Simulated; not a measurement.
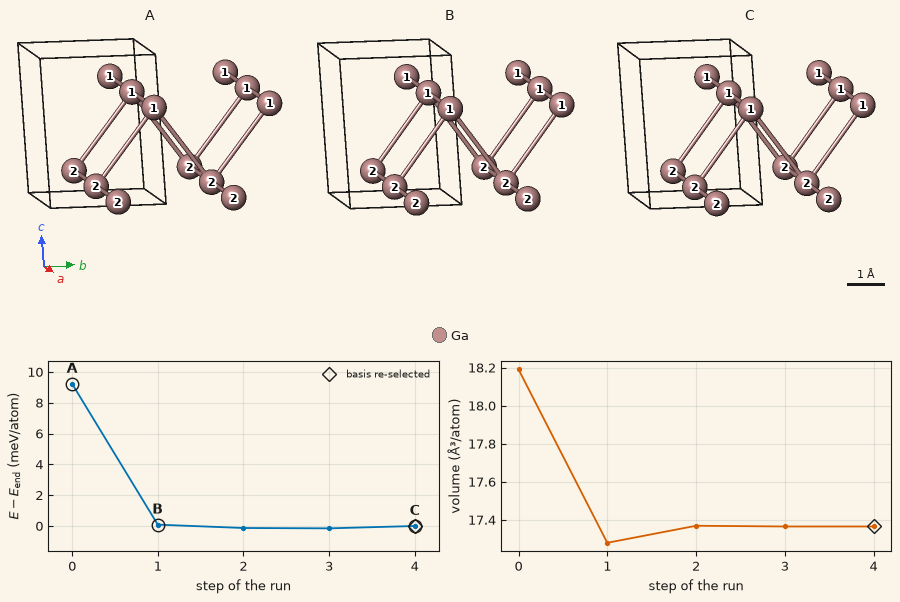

Frames of a relaxation of a crystal of Ga (set up in P2_1/m), marked on the history of the run. Style: ball-and-stick. Shown: the cell of the calculation, repeated 3 × 2 × 1 with one cell outlined, slightly off an axis.

The run lets cell and atoms move.

All numbers below come from an electronic-structure code, Kohn-Sham DFT of a periodic cell, LDA, built-in PAW.

Input
```yaml
crystal:
  lattice:
    - [2.7784220849, 0.0, 0.0]
    - [0.0, 3.28160879, 0.0]
    - [-1.3434310986, 0.0, 3.9902731763]
  atoms:
    - { symbol: Ga, position: [0.13459627, 0.75, 0.77016683] }
    - { symbol: Ga, position: [0.86540373, 0.25, 0.22983317] }
hamiltonian:
  xc: lda
  pseudopotentials: { kind: paw }
kpoints:
  mp_grid: { grid: [10, 8, 7] }
scf:
  occupations: { method: fermi_dirac, width: 0.05 }
output:
  forces: true
  stress: true
  eigenvalues: true
  write_density: true
  write_potential: true
  elf: true
  volumetric_format: npy
relax:
  f_tol: 0.01
  max_steps: 40
  cell: { stress_tol: 0.05 }
```

Run as
```bash
dft run input.yaml --threads 2 --pin off --max-ram 5632MiB --backend cpu --events-out ev --progress --plain --runs-dir out
```

Describe the path.

Answer. The largest moves relative to the cell, 0.015 Å, are those of Ga1 and Ga2. Ga1 goes along [−3 0 −1]. The drawn cell changes as follows: a 2.778 → 2.747 Å (−1.1 %), b 3.282 → 3.184 Å (−3.0 %), c 4.210 → 4.208 Å (−0.1 %), β 108.6° → 109.3°; the volume changes by −4.5 %. Among the contacts that change: Ga1–Ga2 2.710 → 2.661 Å, Ga1–Ga2 (another image) 2.838 → 2.804 Å, Ga1–Ga2 (another image) 2.814 → 2.783 Å, Ga1–Ga1 2.778 → 2.747 Å. The space group stays P2_1/m (No. 11). Over 3 accepted moves (4 points after the start) the energy falls by 9.2 meV per atom. The largest force component goes from 0.063 to 0.0068 eV/Å. Pressure: −2.78 GPa at the start and −0.01 GPa at the end. At 1 point the geometry stayed and the basis and grid were re-selected for the new cell (energy shift of 0.2 meV per atom at most each time). The run took 15 s on 2 threads of Arm Neoverse V2, with other jobs on the host, peak memory 0.38 GiB. Energy changes below include the shifts from bases selected anew. From step 0 to 1: volume −5.0 %, energy −9.1 meV per atom. From step 1 to 4: volume +0.5 %, energy −0.1 meV per atom.
